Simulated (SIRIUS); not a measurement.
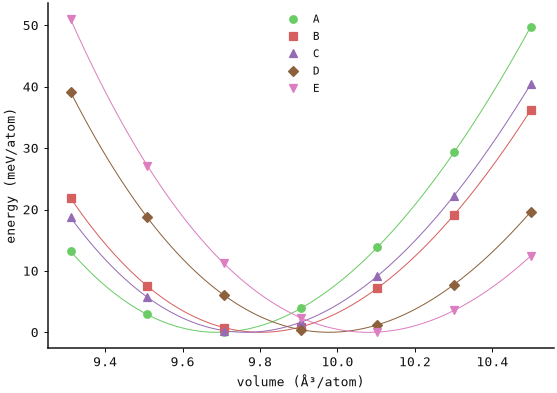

The plot gives the computed energy against volume, with one curve for each functional, for HfB₂ (space group P6/mmm). The labels are replaced by letters. In alphabetical order the cases are: AM05; LDA; PBE; PBEsol; RPBE.

How it was computed, with SIRIUS 7.10.0: plane-wave DFT, no spin polarisation; energies at scaled volumes of the given cell, shape and fractions fixed, counted from the fit's minimum, third-order Birch-Murnaghan fit. All runs: no spin polarisation.

- k mesh: 5×5×4
- occupations: Fermi–Dirac
- smearing width: 0.05 eV
- potentials: dojo sr pbe 0.4.1 standard
- wave cutoff: 1054 eV
- density cutoff: 4214 eV

> Which letter stands for which functional?

A: LDA; B: PBEsol; C: AM05; D: PBE; E: RPBE.

Caveats: coarse k mesh; the atomic fractions, and in a volume scan the shape, are frozen while scaling, which makes layered, chain and framework solids too stiff.

Time and hardware: 5 timed runs behind this (inputs of 3 atoms) took 98 s to 1.7 min of wall time each (median 1.7 min), on one thread of Arm Neoverse V1. The hosts were shared with other jobs.
